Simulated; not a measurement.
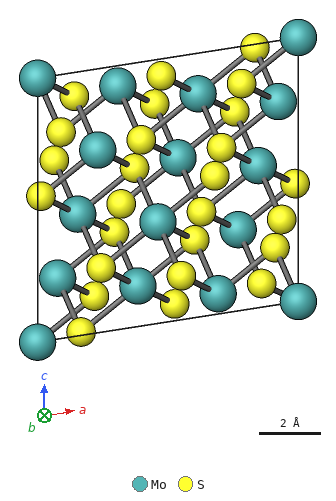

Starting frame of a dynamics run of a 39-atom cell of MoS$_{2}$ (set up in R-3m). It starts from the last geometry of an earlier run, with fresh velocities. Style: ball-and-stick. Shown: the simulation cell, along the b axis. Bonds to atoms that aren't drawn are left out.

Theory: DFT PBE+D3(BJ), scalar-relativistic, plane waves, PAW.

Input
```yaml
crystal:
  lattice:
    - [4.7467261049, -4.567539324, 6.0179042012]
    - [1.582242035, 6.3945550537, 6.0179042012]
    - [-6.3289681398, -1.8270157296, 6.0179042012]
  atoms:
    - { symbol: Mo, position: [0.2307692308, 0.0769230769, 0.6923076923] }
    - { symbol: Mo, position: [1.0, 1.0, 1.0] }
    - { symbol: Mo, position: [0.4615384615, 0.1538461538, 0.3846153846] }
    - { symbol: Mo, position: [0.9230769231, 0.3076923077, 0.7692307692] }
    - { symbol: Mo, position: [0.1538461538, 0.3846153846, 0.4615384615] }
    - { symbol: Mo, position: [0.6153846154, 0.5384615385, 0.8461538462] }
    - { symbol: Mo, position: [0.3076923077, 0.7692307692, 0.9230769231] }
    - { symbol: Mo, position: [0.6923076923, 0.2307692308, 0.0769230769] }
    - { symbol: Mo, position: [0.3846153846, 0.4615384615, 0.1538461538] }
    - { symbol: Mo, position: [0.8461538462, 0.6153846154, 0.5384615385] }
    - { symbol: Mo, position: [0.0769230769, 0.6923076923, 0.2307692308] }
    - { symbol: Mo, position: [0.5384615385, 0.8461538462, 0.6153846154] }
    - { symbol: Mo, position: [0.7692307692, 0.9230769231, 0.3076923077] }
    - { symbol: S, position: [0.9870996896, 0.8332535358, 0.4486381512] }
    - { symbol: S, position: [0.7563304589, 0.7563304589, 0.7563304589] }
    - { symbol: S, position: [0.2178689204, 0.9101766127, 0.1409458435] }
    - { symbol: S, position: [0.679407382, 0.0640227666, 0.5255612281] }
    - { symbol: S, position: [0.9101766127, 0.1409458435, 0.2178689204] }
    - { symbol: S, position: [0.3717150743, 0.2947919973, 0.602484305] }
    - { symbol: S, position: [0.0640227666, 0.5255612281, 0.679407382] }
    - { symbol: S, position: [0.4486381512, 0.9870996896, 0.8332535358] }
    - { symbol: S, position: [0.1409458435, 0.2178689204, 0.9101766127] }
    - { symbol: S, position: [0.602484305, 0.3717150743, 0.2947919973] }
    - { symbol: S, position: [0.8332535358, 0.4486381512, 0.9870996896] }
    - { symbol: S, position: [0.2947919973, 0.602484305, 0.3717150743] }
    - { symbol: S, position: [0.5255612281, 0.679407382, 0.0640227666] }
    - { symbol: S, position: [0.4744387719, 0.320592618, 0.9359772334] }
    - { symbol: S, position: [0.2436695411, 0.2436695411, 0.2436695411] }
    - { symbol: S, position: [0.7052080027, 0.397515695, 0.6282849257] }
    - { symbol: S, position: [0.1667464642, 0.5513618488, 0.0129003104] }
    - { symbol: S, position: [0.397515695, 0.6282849257, 0.7052080027] }
    - { symbol: S, position: [0.8590541565, 0.7821310796, 0.0898233873] }
    - { symbol: S, position: [0.5513618488, 0.0129003104, 0.1667464642] }
    - { symbol: S, position: [0.9359772334, 0.4744387719, 0.320592618] }
    - { symbol: S, position: [0.6282849257, 0.7052080027, 0.397515695] }
    - { symbol: S, position: [0.0898233873, 0.8590541565, 0.7821310796] }
    - { symbol: S, position: [0.320592618, 0.9359772334, 0.4744387719] }
    - { symbol: S, position: [0.7821310796, 0.0898233873, 0.8590541565] }
    - { symbol: S, position: [0.0129003104, 0.1667464642, 0.5513618488] }
basis:
  ecutwfc: 420
kpoints:
  mp_grid: { grid: [3, 3, 3], shift: [0.0, 0.0, 0.0] }
hamiltonian:
  xc: pbe
  dispersion: d3bj
scf:
  occupations: { method: fermi_dirac, width: 0.0948 }
  lower_state_search: "off"
  convergence: { dr2_threshold: 1.0e-07 }
output:
  forces: true
  stress: true
md:
  timestep: 3.0
  n_steps: 32
  ensemble: nvt_langevin
  temperature: 1100.0
  initial_velocities: maxwell_boltzmann
  seed: 84868
  friction: 0.02
```

Command:
```bash
dft run input.yaml --threads 4 --pin off --max-ram 9216MiB --backend cpu --events-out ev --progress --plain --runs-dir out
```

What does the trajectory do?

Over the second half the temperature averages 986 K (spread ±79 K). The temperature is still climbing (660 K in the second quarter, 1019 K in the last), so the run isn't equilibrated. The potential energy still changes at the end, so equilibrium isn't shown. The potential energy in the second half lies on average 82.1 meV per atom above the first frame. The mean pressure there is 1.8 GPa. Root-mean-square distances from the starting positions over the second half, with the common drift of all atoms taken out: Mo 0.23 Å, S 0.22 Å. The run lasts only 96 fs, too short to tell vibration from diffusion.

Along the run (each row but the first and the last is the mean over the interval that it begins):

```tsv
time (fs)	potential energy (meV/atom)	T (K)	p (GPa)
0.0	0.0	1072	-3.3
9.0	41.1	855	-2.0
18.0	83.7	512	-0.3
27.0	87.4	654	0.3
36.0	69.6	683	0.0
45.0	61.5	813	0.0
54.0	61.2	962	0.5
63.0	74.0	1024	1.5
72.0	92.5	1014	2.2
81.0	99.9	978	2.4
90.0	96.7	1061	3.4
```

The paths of the atoms:

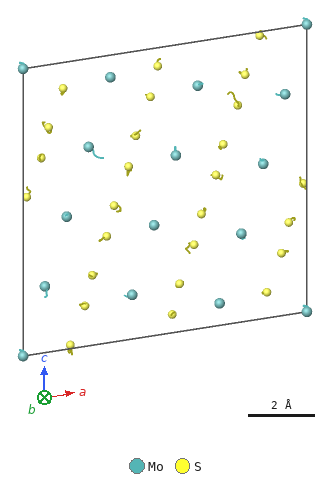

The PBE+D3(BJ) dynamics run behind this (39 atoms in its input) took 47 min on 4 threads of Intel Xeon at 2.5 GHz (Skylake/Cascade Lake), with a peak memory of 4.3 GiB. The host was shared with other jobs. The program was a development build.
